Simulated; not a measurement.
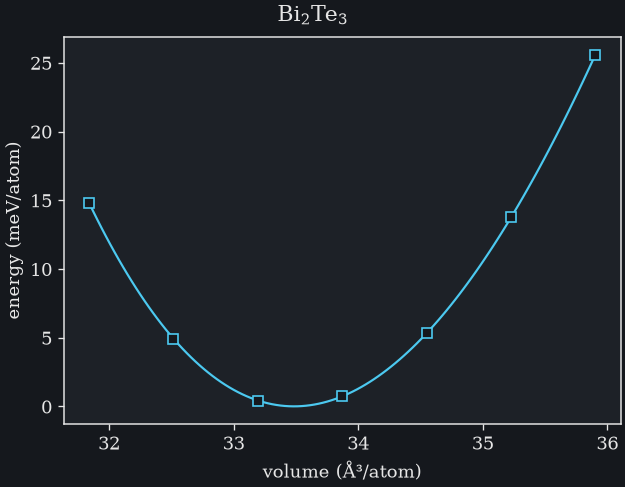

The figure shows the energy against volume for Bi₂Te₃, space group R-3m (No. 166).

Starting cell:
```
CELL_PARAMETERS angstrom
2.19300 1.26613 10.16567
-2.19300 1.26613 10.16567
0.00000 -2.53226 10.16567
ATOMIC_POSITIONS crystal
Bi 0.60000 0.60000 0.60000
Bi 0.40000 0.40000 0.40000
Te 0.79050 0.79050 0.79050
Te 0.20950 0.20950 0.20950
Te 0.00000 0.00000 0.00000
```

Calculation: plane-wave DFT, no spin polarisation; energies at scaled volumes of the given cell, shape and fractions fixed, counted from the fit's minimum, third-order Birch-Murnaghan fit. Level: PBEsol.

- k mesh: 7×7×7
- occupations: Fermi–Dirac
- smearing width: 0.05 eV
- potentials: built-in PAW
- wave cutoff: 420 eV
- density cutoff: 1680 eV

This calculation gives: equilibrium volume 33.48 Å³/atom and bulk modulus 53.4 GPa.

Now the level changes from PBEsol to PBEsol with D4. What happens?

The equilibrium volume falls from 33.48 to 32.70 Å³/atom (−2.3 %) and the bulk modulus rises from 53.4 to 56.9 GPa (+6.6 %).

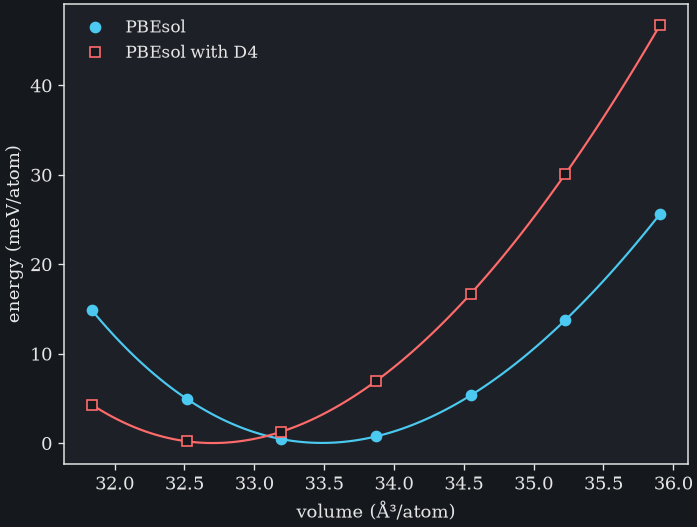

The two results together.

For both, limits of the calculation: spin-orbit coupling left out, heavy elements; the atomic fractions, and in a volume scan the shape, are frozen while scaling, which makes layered, chain and framework solids too stiff.

V0 and the bulk modulus come from third-order Birch–Murnaghan fits.

Wall time of the runs with 5 atoms in the input: PBEsol single point (7 runs), 6.7 to 10 s each; PBEsol+D4 single point (7 runs), 24 to 35 s each; PBEsol equation of state, 58 s; PBEsol+D4 equation of state, 3.3 min. They ran on 2 threads of Intel Xeon Platinum 8488C (Sapphire Rapids) or Intel Xeon at 2.5 GHz (Skylake/Cascade Lake). Each time covers all that its run computed. The hosts were shared, and the program was a development build.
